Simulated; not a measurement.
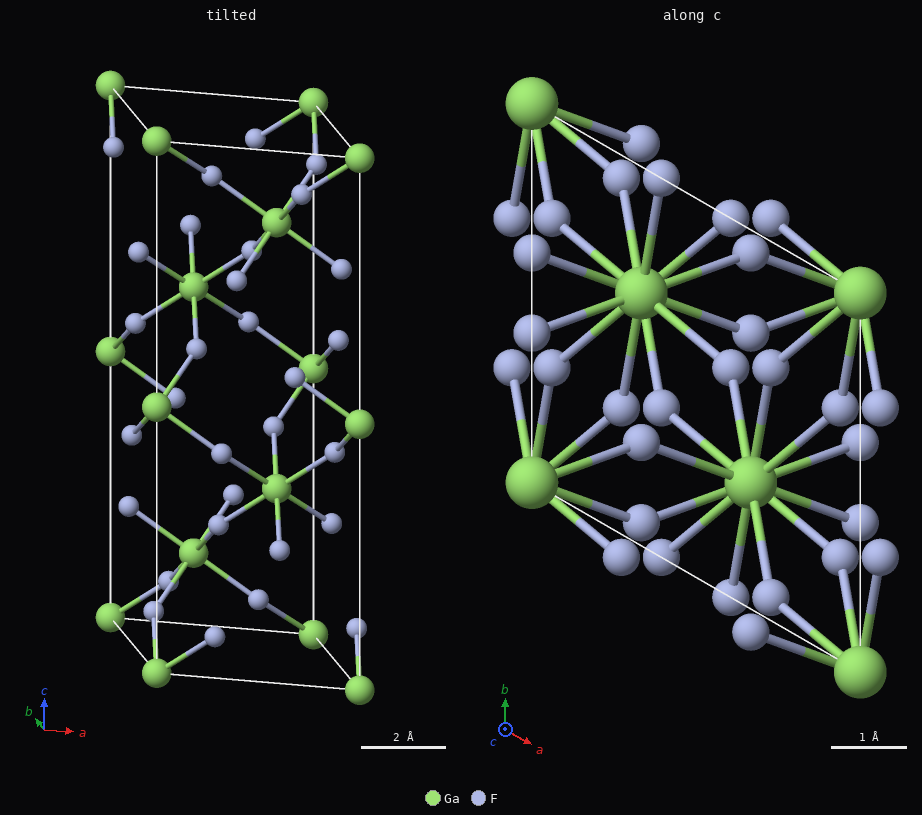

An orthographic ball-and-stick view of the structure, slightly off an axis and along the c axis. Lines trace the edges of the conventional unit cell. Cell: a = 5.11 Å, b = 5.11 Å, c = 13.26 Å, α = 90.00°, β = 90.00°, γ = 120.00°.

The structure comes from a measured structure from the Crystallography Open Database, scaled to 104.2 % of the listed volume. What is shown is the relaxed result from DFT, PAW plane waves, PBE.

Question: What structure is drawn here?

Answer: It has the composition GaF3. It is rhombohedral (trigonal R), space group R-3c (No. 167). Atoms per cell: 24 (6 Ga, 18 F). Ga is coordinated by six F in an octahedral arrangement at about 1.9 Å. The coordination shell of F holds two Ga in a bent arrangement at about 1.9 Å. The bonds build a three-dimensional framework.

Calculation details: DFT, PAW plane waves, PBE; an energy cutoff of 420 eV, k-points about 0.30 Å⁻¹ apart, Fermi-Dirac smearing of 0.1 eV, no spin polarisation.

Question: Is it conducting or gapped at this level?

Answer: An insulator at this level, with a gap of 4.70 eV on the k-mesh.

Question: What net charge does each kind of atom have (Bader)?

Answer: Ga +2.16 e; F -0.72 e.

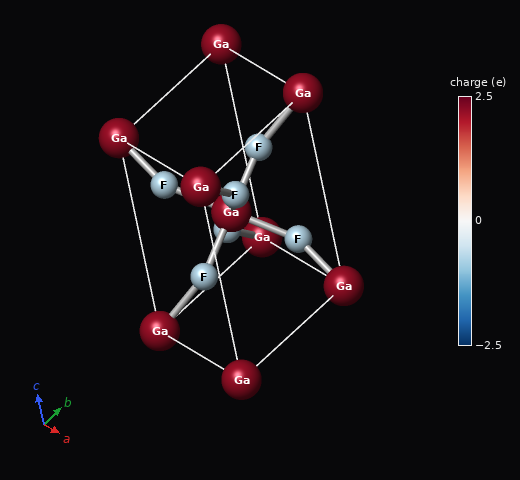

The atoms coloured by those charges. The run's cell of 8 atoms is drawn, so axes and origin can differ from the first picture.

Question: Is this the optimised geometry for these settings?

Answer: Yes. All forces vanish to within 0.01 eV/Å. The pressure is 0.0 GPa, close to zero.

Timing: the run behind this (8 atoms in its input) took 43 s (wall time) on 2 threads (processor not recorded). Launch command: `dft run input.yaml --threads 2 --pin off --max-ram 3584MiB --backend cpu --events-out ev --progress --plain --runs-dir out`. The program was a development build.
